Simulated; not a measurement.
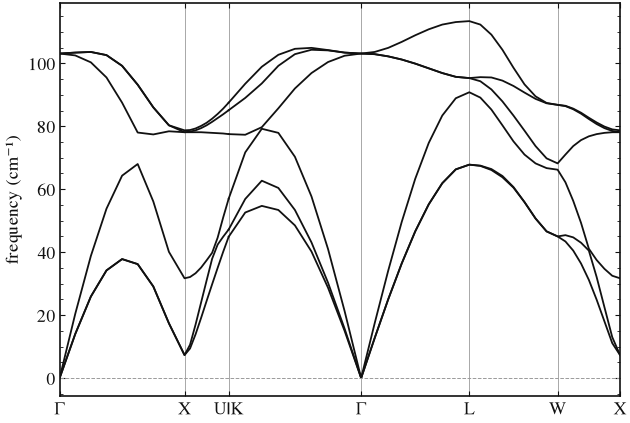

The plot gives the computed phonon dispersion along Γ–X–U|K–Γ–L–W–X for BiTe, space group Fm-3m (No. 225). Imaginary frequencies are drawn as negative.

The given structure:
```cif
data_structure
_symmetry_space_group_name_H-M 'P 1'
_symmetry_Int_Tables_number 1
_cell_length_a 4.4959
_cell_length_b 4.4959
_cell_length_c 4.4959
_cell_angle_alpha 60.000
_cell_angle_beta 60.000
_cell_angle_gamma 60.000
_cell_volume 64.26
loop_
_atom_site_label
_atom_site_type_symbol
_atom_site_fract_x
_atom_site_fract_y
_atom_site_fract_z
_atom_site_occupancy
Bi1 Bi 0.00000 0.00000 0.00000 1
Te1 Te 0.50000 0.50000 0.50000 1
```

Computed with an electronic-structure code: harmonic phonon frequencies at points of high symmetry, interpolated from the force constants of a q mesh with the long-range term in polar insulators, imaginary frequencies are negative; plane waves with PAW datasets, Γ-centred k mesh. Level: PBEsol, no spin polarisation.

- wave cutoff: 420 eV
- k mesh: 12×12×12
- occupations: Fermi–Dirac
- smearing width: 0.15 eV
- volume relative to the relaxed cell: 0.98
- phonon method: linear response
- q mesh: 2×2×2

This calculation gives: highest frequency on the path 113.4 cm⁻¹ and lowest frequency at U 44.9 cm⁻¹.

Now the cell is expanded by 2.0 % in volume, to 32.79 Å³/atom. What happens?

The highest frequency on the path falls from 113.4 to 109.4 cm⁻¹ (−3.5 %) and the lowest frequency at U falls from 44.9 to 44.1 cm⁻¹ (−1.8 %). The shift of the highest frequency on the path amounts to a Grüneisen parameter of 1.78.

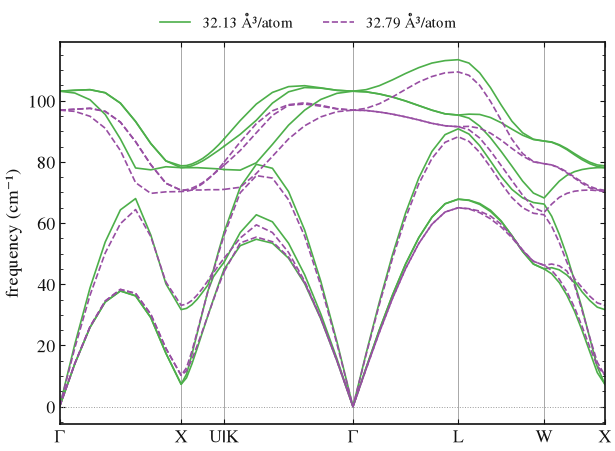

The two results together.

For both, limits of the calculation: levels loosely converged; metal sensitive to the k mesh; the branches are interpolated from a coarse 2×2×2 mesh of wave vectors.

Cost: of two timed runs behind this (PBEsol phonon), the shorter took 1.8 min of wall time and the longer 1.9 min, on 2 threads of AMD EPYC 7B13 (Zen 3). Launch command: `dft run input.yaml --threads 2 --pin off --max-ram 7168MiB --backend cpu --events-out ev --progress --plain --runs-dir out`. The hosts were shared with other jobs. The program was a development build.
